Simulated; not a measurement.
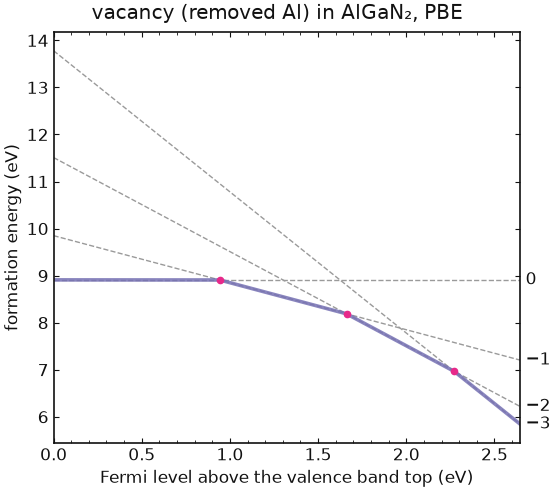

How it was computed, with an electronic-structure code: charge states of a point defect in a periodic supercell, each relaxed, energies over the elements' standard states with the Fermi level at the host's valence band top, point-charge and potential alignment terms added, no band filling term, levels over that top; plane waves with PAW datasets; energies extrapolated to zero smearing. Level: PBE, allowed.

| setting | value |
| --- | --- |
| host atoms in supercell | 32 |
| wave cutoff | 420 eV |
| k mesh | 2×2×2 |
| occupations | Gaussian |
| smearing width | 0.01 eV |
| k shift | (0.5, 0.5, 0.5) (mesh steps) |
| start displacement | 0.05 Å |
| defect kind | vacancy |
| removed element | Al |
| defect place | (0.5, 0.5, 0.5) (fraction of the host cell vector) |
| host gap | 2.645 eV |
| static dielectric xx yy zz | (9.62, 9.62, 9.67) |

Cell as given: a = 3.168 Å, b = 3.168 Å, c = 4.463 Å, α = 90.00°, β = 90.00°, γ = 90.00°; 4 atoms.

Figure. Formation energy of each charge state against the Fermi level for vacancy (removed Al) in AlGaN₂. The thick line follows the lowest charge state; the axis spans the host's computed gap.

The stable charge changes at 0.94 eV (0/−1), 1.66 eV (−1/−2) and 2.27 eV (−2/−3) above the valence band top. Of the charges run, the lowest is 0 at the valence band top, −1 at mid-gap and −3 at the conduction band bottom, 2.65 eV higher. With the Fermi level at mid-gap the formation energy is 8.5 eV against the elements' standard states.

Caveats: a crossing between the sampled k points may be missed; charged cell in a neutralising background; coarse k mesh; narrow smearing for a metal; potential alignment in doubt; random start near the defect, other minima possible; small supercell; starting moments lost.

Wall-clock times: PBE single point (32 atoms), 12 s on 4 threads of Arm Neoverse N1; PBE relaxation (4 runs, 31 atoms), 2.1 to 3.3 min each on 4 threads of Intel Xeon at 2.5 GHz (Skylake/Cascade Lake). Launch command of the longest: `dft run input.yaml --threads 4 --pin off --max-ram 10240MiB --backend cpu --events-out ev --progress --plain --runs-dir out`. The times give a sense of scale, and aren't a controlled comparison. The machines were shared, and the program was a development build.
